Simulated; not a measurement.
**Si32C: nudged elastic band (part 1 of 3)**

System: Si32C (defect cell, 33 atoms in the cell).
Method: DFT PBE, scalar-relativistic, plane waves, PAW, no spin polarisation.

The structure derives from a Materials Project entry. It belongs to a series of runs on one base structure; here: climbing-image band for the jump of C by 1.43 A.

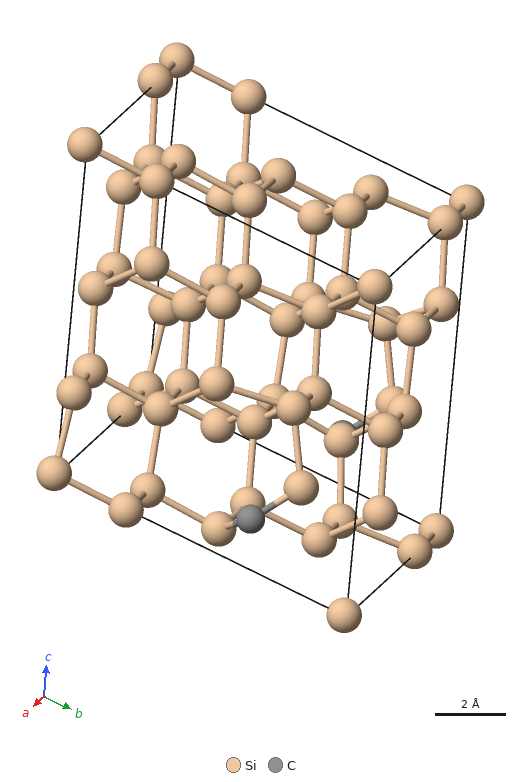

*The input geometry (ball-and-stick view of the cell of the calculation, seen slightly off an axis). An atom can appear more than once, as a periodic image.*

### The input
```yaml
crystal:
  lattice:
    - [-5.4700936587, 5.4700936587, -5.4700936587]
    - [5.4700936587, 5.4700936587, 5.4700936587]
    - [5.4700936587, -5.4700936587, -5.4700936587]
  atoms:
    - { symbol: Si, position: [0.261217145, 0.2608150672, 0.761041957] }
    - { symbol: Si, position: [-3.98819e-05, 0.4971163138, 0.7413215668] }
    - { symbol: Si, position: [0.491439984, 0.2418183804, 0.4918431826] }
    - { symbol: Si, position: [0.7464141446, 0.7448875491, 0.7533972945] }
    - { symbol: Si, position: [0.2538229973, 0.5072338016, 0.4989017819] }
    - { symbol: Si, position: [0.4920404595, -0.0071097972, 0.7420974994] }
    - { symbol: Si, position: [-7.1818e-06, 0.7619023548, 0.5321342033] }
    - { symbol: Si, position: [0.7462621693, 0.2534126119, 0.2451100114] }
    - { symbol: Si, position: [0.5078965925, 0.5007214733, 0.2500257531] }
    - { symbol: Si, position: [0.7386797412, -0.0005125783, 0.4997109742] }
    - { symbol: Si, position: [-4.93486e-05, 0.2406093086, -0.0026964713] }
    - { symbol: Si, position: [0.2252498404, 0.7148782747, 0.2145283219] }
    - { symbol: Si, position: [9.2629e-06, 0.0330679801, 0.2634481739] }
    - { symbol: Si, position: [0.7747143809, 0.4896613789, -0.0107004123] }
    - { symbol: Si, position: [0.5085052535, 0.7503504982, 0.0002791269] }
    - { symbol: Si, position: [0.2536631948, -0.0014792342, 0.0070634354] }
    - { symbol: Si, position: [0.2577400315, 0.2658009709, 0.5116447524] }
    - { symbol: Si, position: [3.95408e-05, 0.5006452234, 0.4931632826] }
    - { symbol: Si, position: [0.4999317558, 0.2508126024, 0.250325685] }
    - { symbol: Si, position: [0.742696504, 0.7537188618, 0.5079623014] }
    - { symbol: Si, position: [0.2544606476, 0.4897657233, 0.2442331036] }
    - { symbol: Si, position: [0.4715728395, -0.018690644, 0.4812160921] }
    - { symbol: Si, position: [7.1818e-06, 0.8116903903, 0.3113967099] }
    - { symbol: Si, position: [0.7454781768, 0.2353315841, -0.0102231592] }
    - { symbol: Si, position: [0.5283669614, 0.5097299289, 0.0096374945] }
    - { symbol: Si, position: [0.7422176626, 0.0079888877, 0.2538185494] }
    - { symbol: Si, position: [-6.62366e-05, 0.2496495018, 0.7499742469] }
    - { symbol: Si, position: [0.2551972427, 0.7440661201, -0.0102121926] }
    - { symbol: Si, position: [3.82829e-05, -0.0075136797, 0.0016402868] }
    - { symbol: Si, position: [0.7447528827, 0.488882662, 0.7345974741] }
    - { symbol: Si, position: [0.5001877419, 0.7510160241, 0.7503781682] }
    - { symbol: Si, position: [0.2572445964, 0.0110439648, 0.7652798732] }
    - { symbol: C, position: [-7.9533e-06, 0.6543016903, 0.1481844846] }
basis:
  ecutwfc: 420
  xc_grid: 2
kpoints:
  mp_grid: { grid: [2, 2, 2], shift: [0.5, 0.5, 0.5] }
hamiltonian:
  xc: pbe
scf:
  occupations: { method: gaussian, width: 0.02 }
output:
  forces: true
neb:
  images: 5
  f_tol: 0.05
  max_iterations: 70
  order_check: false
  final_atoms:
    - { symbol: Si, position: [0.2347342027, 0.242696504, 0.7389776422] }
    - { symbol: Si, position: [-0.0016020039, 0.5000382829, 0.7575519626] }
    - { symbol: Si, position: [0.4883991132, 0.2422176626, 0.4842287748] }
    - { symbol: Si, position: [0.7460952791, 0.7577400315, 0.7419390606] }
    - { symbol: Si, position: [0.2499595166, 0.4999337634, 0.5002842616] }
    - { symbol: Si, position: [0.5187294669, 0.0283669614, 0.7686370325] }
    - { symbol: Si, position: [0.0102275439, 0.7544606476, 0.5146949243] }
    - { symbol: Si, position: [0.755701336, 0.2454781768, 0.2601465927] }
    - { symbol: Si, position: [0.5068762582, 0.5000395408, 0.2493943174] }
    - { symbol: Si, position: [0.7498095737, 0.0001877419, 0.4991717178] }
    - { symbol: Si, position: [0.0101554087, 0.2447528827, 0.0058702207] }
    - { symbol: Si, position: [0.2654094353, 0.7551972427, 0.2611311226] }
    - { symbol: Si, position: [-0.0096432527, -0.0284271605, 0.2402634835] }
    - { symbol: Si, position: [0.6886104719, 0.5000071818, -0.0616832085] }
    - { symbol: Si, position: [0.4919647232, 0.7572445964, -0.0037993684] }
    - { symbol: Si, position: [0.2496060708, -6.82442e-05, -0.0008808466] }
    - { symbol: Si, position: [0.238968767, 0.2386797412, 0.4891923195] }
    - { symbol: Si, position: [0.0026471228, 0.4999506514, 0.5093413428] }
    - { symbol: Si, position: [0.5011521579, 0.2462621693, 0.2428495574] }
    - { symbol: Si, position: [0.7549212154, 0.7538229973, 0.4965891958] }
    - { symbol: Si, position: [0.2586385514, 0.4999601181, 0.2528438044] }
    - { symbol: Si, position: [0.5082261266, 0.0085052535, 0.5081547553] }
    - { symbol: Si, position: [0.0107215185, 0.7252498404, 0.2603715657] }
    - { symbol: Si, position: [0.7854147933, 0.2747143809, 0.035053002] }
    - { symbol: Si, position: [0.4678586148, 0.4999928182, -0.0119095367] }
    - { symbol: Si, position: [0.74994296, -0.0079595405, 0.2491502567] }
    - { symbol: Si, position: [-0.00698315, 0.2464141446, 0.7515265955] }
    - { symbol: Si, position: [0.2465997593, 0.7536631948, 0.0051424289] }
    - { symbol: Si, position: [-0.0004031987, -0.008560016, -0.0003783964] }
    - { symbol: Si, position: [0.7365610891, 0.5000092629, 0.7169412828] }
    - { symbol: Si, position: [0.500175188, 0.761217145, 0.7504020778] }
    - { symbol: Si, position: [0.2578708394, 0.0078965925, 0.7571751192] }
    - { symbol: C, position: [-0.1481924378, 0.4999920467, 0.0956903564] }
```

Run on 4 threads of Arm Neoverse V1, 24 GiB of memory available, shared host.

Launched with:
```bash
dft run input.yaml --threads 4 --pin off --max-ram 10240MiB --backend cpu --events-out ev --progress --plain --runs-dir out
```

### What the program printed
```
Warning: neb: disabling space-group detection — the band's intermediate images generally break the endpoint symmetry, so no spatial operation reduces the k-mesh or symmetrises the density, except that a semilocal band can use its path's symmetry ahead of convergence; time reversal is kept, so that k and −k are solved as one point where they differ and the mesh holds both, and exact exchange and, on two spinor components, a DFT+U term hold to it where the run has them: on two components no moment then forms, and a state that bears one, which a typed moment (crystal.atoms[].spin; refused beside efield: under a hybrid functional) reaches, can lie lower, under hf by electronvolts; crystal.symmetry.detect: false (a key that needs symmetry detection or time reversal refuses this as the deck is read) with time_reversal: false beside it drops time reversal too
Engine: dft, aarch64-unknown-linux-gnu
Pseudopotentials: kind: paw
Pseudopotential: Si, paw, valence charge 4, recommended cutoff 420 eV (normal), Si.paw
Pseudopotential: C, paw, valence charge 4, recommended cutoff 420 eV (normal), C.paw
Functional definition: PBE
  parameter kappa = 0.804
  parameter beta = 0.06672455060314922
  exchange = pbe_x(kappa = kappa, mu = beta*pi^2/3)
  correlation = pbe_c(beta = beta)
parallel-image band execution: 4 concurrent image workers
NEB image 0
Crystal: 33 atoms, lattice volume = 654.703 Å³
Basis set: ecut = 420 eV, 12839 PW (Γ), exchange–correlation on 128×128×128 points (8 copies of the dense FFT grid, shifted against one another)
Bands: 99, of which v1, the nominal top of the filled ones, is band 66 counted from 1 (65 counted from 0)
Symmetry: 1 space group operations
k-points: 4 of 8 (time reversal used)
Non-local potential: Si, projectors of the file, l = 0: 2, l = 1: 2, l = 2: 2
Non-local potential: C, projectors of the file, l = 0: 2, l = 1: 2, l = 2: 1
PAW form: soft (Blöchl's): semilocal exchange-correlation on the pseudo side does not see the compensation charge
PAW one-centre angular grid: Si, 110 points (default); XC on 64 Gauss nodes
PAW one-centre angular grid: C, 110 points (default); XC on 64 Gauss nodes
Initial density: superposition of atomic densities (neutral atoms: chi_scale 0, normalization atom), corrected by the library's trained network
Initial wavefunctions: pseudopotential atomic-orbital guess
Functional: x = pbe(κ = 0.804, μ = 0.2195149727645171), c = pbe(β = 0.06672455060314922)
SCF iter   1: F=—  HF=-20593.357481 eV  |F-HF|=—  |Δ(HF+E_count)|=         —  Δρ=3.12e-3  dr2=1.16e-1  ethr=1.77e-3  ⟨swp⟩=6.5  Hψ=1917  notcnv=0  defer=69
preconditioner: auto → Resta (q_TF=auto, 2.089 Å⁻¹)  ε∞=5.5  [insulator: Δε(μ)=0.201 eV  Ē_g=7.892 eV  σ=0.020 eV  W_gap=1.00  n_scr=86 (ndim 8)  ℏωp=16.7 eV  f_vac=0.000  D(μ)=0.00/eV (n_scr^D=0)  ε∞_Penn≈5.5]
SCF iter   2: F=—  HF=-20593.341908 eV  |F-HF|=—  |Δ(HF+E_count)|=   1.56e-2  Δρ=1.37e-3  dr2=1.94e-2  ethr=8.78e-5  ⟨swp⟩=2.8  Hψ=756  notcnv=0  defer=95
SCF iter   3: F=—  HF=-20593.340525 eV  |F-HF|=—  |Δ(HF+E_count)|=   1.38e-3  Δρ=6.97e-4  dr2=4.83e-3  ethr=1.47e-5  ⟨swp⟩=2.0  Hψ=587  notcnv=0  defer=98
SCF iter   4: F=—  HF=-20593.340309 eV  |F-HF|=—  |Δ(HF+E_count)|=   2.16e-4  Δρ=2.01e-4  dr2=3.80e-4  ethr=3.66e-6  ⟨swp⟩=2.0  Hψ=562  notcnv=0  defer=98
SCF iter   5: F=—  HF=-20593.340435 eV  |F-HF|=—  |Δ(HF+E_count)|=   1.26e-4  Δρ=5.48e-5  dr2=2.54e-5  ethr=2.88e-7  ⟨swp⟩=2.0  Hψ=562  notcnv=0  defer=98
SCF iter   6: F=—  HF=-20593.340656 eV  |F-HF|=—  |Δ(HF+E_count)|=   2.22e-4  Δρ=1.23e-5  dr2=1.74e-6  ethr=1.92e-8  ⟨swp⟩=2.0  Hψ=586  notcnv=0  defer=98
SCF iter   7: F=—  HF=-20593.340658 eV  |F-HF|=—  |Δ(HF+E_count)|=   1.49e-6  Δρ=3.04e-6  dr2=1.03e-7  ethr=1.32e-9  ⟨swp⟩=2.0  Hψ=612  notcnv=0  defer=98
SCF iter   8: F=-20593.340658 eV  HF=-20593.340658 eV  |F-HF|=1.37e-9  |Δ(HF+E_count)|=   7.80e-8  Δρ=7.36e-7  dr2=7.11e-9  ethr=7.58e-11  ⟨swp⟩=4.0  Hψ=1204  notcnv=0
SCF 1 converged in 8 iterations: F = -20593.340658 eV  dr2 = 7.11e-9
  greatest PAW one-centre occupation: 0.668 electrons in one spin orbital (limit 2), on the Si atom at site 22 (counted from 0), in its partial waves of l = 0
NSCF: frozen V_eff on 4 k-points
NEB image 6
SCF iter   1: F=—  HF=-20593.357545 eV  |F-HF|=—  |Δ(HF+E_count)|=         —  Δρ=3.12e-3  dr2=1.16e-1  ethr=1.77e-3  ⟨swp⟩=6.5  Hψ=1911  notcnv=0  defer=65
SCF iter   2: F=—  HF=-20593.341914 eV  |F-HF|=—  |Δ(HF+E_count)|=   1.56e-2  Δρ=1.37e-3  dr2=1.95e-2  ethr=8.77e-5  ⟨swp⟩=2.8  Hψ=757  notcnv=0  defer=95
SCF iter   3: F=—  HF=-20593.340537 eV  |F-HF|=—  |Δ(HF+E_count)|=   1.38e-3  Δρ=6.98e-4  dr2=4.84e-3  ethr=1.47e-5  ⟨swp⟩=2.2  Hψ=581  notcnv=0  defer=98
SCF iter   4: F=—  HF=-20593.340330 eV  |F-HF|=—  |Δ(HF+E_count)|=   2.07e-4  Δρ=2.01e-4  dr2=3.79e-4  ethr=3.67e-6  ⟨swp⟩=2.0  Hψ=562  notcnv=0  defer=98
SCF iter   5: F=—  HF=-20593.340461 eV  |F-HF|=—  |Δ(HF+E_count)|=   1.31e-4  Δρ=5.47e-5  dr2=2.53e-5  ethr=2.87e-7  ⟨swp⟩=2.0  Hψ=562  notcnv=0  defer=98
SCF iter   6: F=—  HF=-20593.340656 eV  |F-HF|=—  |Δ(HF+E_count)|=   1.95e-4  Δρ=1.23e-5  dr2=1.75e-6  ethr=1.91e-8  ⟨swp⟩=2.0  Hψ=586  notcnv=0  defer=98
SCF iter   7: F=—  HF=-20593.340658 eV  |F-HF|=—  |Δ(HF+E_count)|=   1.49e-6  Δρ=3.05e-6  dr2=1.04e-7  ethr=1.32e-9  ⟨swp⟩=2.0  Hψ=612  notcnv=0  defer=98
SCF iter   8: F=-20593.340658 eV  HF=-20593.340658 eV  |F-HF|=1.40e-9  |Δ(HF+E_count)|=   7.82e-8  Δρ=7.37e-7  dr2=7.10e-9  ethr=7.58e-11  ⟨swp⟩=4.0  Hψ=1204  notcnv=0
SCF 2 converged in 8 iterations: F = -20593.340658 eV  dr2 = 7.10e-9
[... from here on the iterations of each SCF are left out, up to the last one ...]
NSCF: frozen V_eff on 4 k-points
NEB end point (image 0): max|allowed force component| = 3.177e-3 eV/Å (the criterion of neb.relax_end_points is 1.000e-2)
NEB end point (image 6): max|allowed force component| = 3.177e-3 eV/Å (the criterion of neb.relax_end_points is 1.000e-2)
NEB image 1
preconditioner: auto → Resta (q_TF=auto, 2.089 Å⁻¹)  ε∞=5.5  [insulator: Δε(μ)=0.187 eV  Ē_g=7.895 eV  σ=0.020 eV  W_gap=1.00  n_scr=86 (ndim 8)  ℏωp=16.7 eV  f_vac=0.000  D(μ)=0.00/eV (n_scr^D=0)  ε∞_Penn≈5.5]
SCF 3 converged in 8 iterations: F = -20592.808311 eV  dr2 = 1.00e-8
NEB image 2
preconditioner: auto → Resta (q_TF=auto, 2.089 Å⁻¹)  ε∞=5.5  [insulator: Δε(μ)=0.249 eV  Ē_g=7.886 eV  σ=0.020 eV  W_gap=1.00  n_scr=86 (ndim 8)  ℏωp=16.7 eV  f_vac=0.000  D(μ)=0.00/eV (n_scr^D=0)  ε∞_Penn≈5.5]
SCF 4 converged in 7 iterations: F = -20591.814993 eV  dr2 = 1.10e-8
NEB image 3
preconditioner: auto → Resta (q_TF=auto, 2.089 Å⁻¹)  ε∞=5.5  [insulator: Δε(μ)=0.366 eV  Ē_g=7.881 eV  σ=0.020 eV  W_gap=1.00  n_scr=86 (ndim 8)  ℏωp=16.7 eV  f_vac=0.000  D(μ)=0.00/eV (n_scr^D=0)  ε∞_Penn≈5.5]
SCF 5 converged in 7 iterations: F = -20591.307791 eV  dr2 = 1.53e-8
NEB image 4
preconditioner: auto → Resta (q_TF=auto, 2.089 Å⁻¹)  ε∞=5.5  [insulator: Δε(μ)=0.293 eV  Ē_g=7.886 eV  σ=0.020 eV  W_gap=1.00  n_scr=86 (ndim 8)  ℏωp=16.7 eV  f_vac=0.000  D(μ)=0.00/eV (n_scr^D=0)  ε∞_Penn≈5.5]
SCF 6 converged in 7 iterations: F = -20591.798510 eV  dr2 = 1.19e-8
NEB image 5
preconditioner: auto → Resta (q_TF=auto, 2.089 Å⁻¹)  ε∞=5.5  [insulator: Δε(μ)=0.241 eV  Ē_g=7.895 eV  σ=0.020 eV  W_gap=1.00  n_scr=86 (ndim 8)  ℏωp=16.7 eV  f_vac=0.000  D(μ)=0.00/eV (n_scr^D=0)  ε∞_Penn≈5.5]
SCF 7 converged in 7 iterations: F = -20592.792134 eV  dr2 = 7.36e-9
NEB iter   1: max|band force component| = 4.217e0 eV/Å  barrier→ = 2.0329 eV  barrier← = 2.0329 eV  Δτ_max = 0.1661 Å  (52 SCF iters)
NEB image 1
Initial density: handed on by an earlier stage of this run
Initial wavefunctions: those handed on with the density
preconditioner: auto → Resta (q_TF=auto, 2.089 Å⁻¹)  ε∞=5.5  [insulator: Δε(μ)=0.251 eV  Ē_g=7.890 eV  σ=0.020 eV  W_gap=1.00  n_scr=86 (ndim 8)  ℏωp=16.7 eV  f_vac=0.000  D(μ)=0.00/eV (n_scr^D=0)  ε∞_Penn≈5.5]
SCF 8 converged in 6 iterations: F = -20593.109508 eV  dr2 = 8.13e-8
NEB image 2
preconditioner: auto → Resta (q_TF=auto, 2.089 Å⁻¹)  ε∞=5.5  [insulator: Δε(μ)=0.378 eV  Ē_g=7.883 eV  σ=0.020 eV  W_gap=1.00  n_scr=86 (ndim 8)  ℏωp=16.7 eV  f_vac=0.000  D(μ)=0.00/eV (n_scr^D=0)  ε∞_Penn≈5.5]
SCF 9 converged in 7 iterations: F = -20592.506521 eV  dr2 = 1.45e-8
NEB image 3
preconditioner: auto → Resta (q_TF=auto, 2.089 Å⁻¹)  ε∞=5.5  [insulator: Δε(μ)=0.525 eV  Ē_g=7.875 eV  σ=0.020 eV  W_gap=1.00  n_scr=86 (ndim 8)  ℏωp=16.7 eV  f_vac=0.000  D(μ)=0.00/eV (n_scr^D=0)  ε∞_Penn≈5.5]
SCF 10 converged in 8 iterations: F = -20592.112588 eV  dr2 = 7.48e-8
NEB image 4
preconditioner: auto → Resta (q_TF=auto, 2.089 Å⁻¹)  ε∞=5.5  [insulator: Δε(μ)=0.373 eV  Ē_g=7.881 eV  σ=0.020 eV  W_gap=1.00  n_scr=86 (ndim 8)  ℏωp=16.7 eV  f_vac=0.000  D(μ)=0.00/eV (n_scr^D=0)  ε∞_Penn≈5.5]
SCF 11 converged in 7 iterations: F = -20592.458344 eV  dr2 = 1.29e-8
NEB image 5
preconditioner: auto → Resta (q_TF=auto, 2.089 Å⁻¹)  ε∞=5.5  [insulator: Δε(μ)=0.275 eV  Ē_g=7.889 eV  σ=0.020 eV  W_gap=1.00  n_scr=86 (ndim 8)  ℏωp=16.7 eV  f_vac=0.000  D(μ)=0.00/eV (n_scr^D=0)  ε∞_Penn≈5.5]
SCF 12 converged in 6 iterations: F = -20593.080218 eV  dr2 = 9.26e-8
NEB iter   2: max|band force component| = 2.554e0 eV/Å  barrier→ = 1.2281 eV  barrier← = 1.2281 eV  Δτ_max = 0.1107 Å  (34 SCF iters)
[... from here on the SCF iterations and repeated set-up lines of each step are left out, up to the last step ...]
NEB image 1
SCF 13 converged in 7 iterations: F = -20593.254448 eV  dr2 = 7.06e-8
NEB image 2
SCF 14 converged in 7 iterations: F = -20592.876439 eV  dr2 = 7.23e-9
NEB image 3
SCF 15 converged in 7 iterations: F = -20592.435132 eV  dr2 = 9.16e-8
NEB image 4
SCF 16 converged in 8 iterations: F = -20592.787920 eV  dr2 = 1.23e-8
NEB image 5
SCF 17 converged in 7 iterations: F = -20593.217692 eV  dr2 = 6.06e-8
NEB iter   3: max|band force component| = 1.088e0 eV/Å  barrier→ = 0.9055 eV  barrier← = 0.9055 eV  Δτ_max = 0.1256 Å  (36 SCF iters)
NEB image 1
SCF 18 converged in 6 iterations: F = -20593.261858 eV  dr2 = 6.68e-9
NEB image 2
SCF 19 converged in 7 iterations: F = -20592.954802 eV  dr2 = 6.01e-8
NEB image 3
SCF 20 converged in 8 iterations: F = -20592.638907 eV  dr2 = 1.48e-8
NEB image 4
SCF 21 converged in 8 iterations: F = -20592.892313 eV  dr2 = 7.23e-9
NEB image 5
SCF 22 converged in 6 iterations: F = -20593.227526 eV  dr2 = 7.87e-9
NEB iter   4: max|band force component| = 4.466e-1 eV/Å  barrier→ = 0.7018 eV  barrier← = 0.7018 eV  CI = image 3  Δτ_max = 0.1726 Å  (35 SCF iters)
NEB image 1
SCF 23 converged in 6 iterations: F = -20593.245203 eV  dr2 = 7.43e-8
NEB image 2
SCF 24 converged in 7 iterations: F = -20592.907043 eV  dr2 = 4.50e-8
NEB image 3
SCF 25 converged in 8 iterations: F = -20592.722800 eV  dr2 = 6.42e-8
```

Cost: the PBE path search behind this (33 atoms in its input) took 9.3 min of wall time on 4 threads of Arm Neoverse V1. The machine was shared, and the program was a development build.
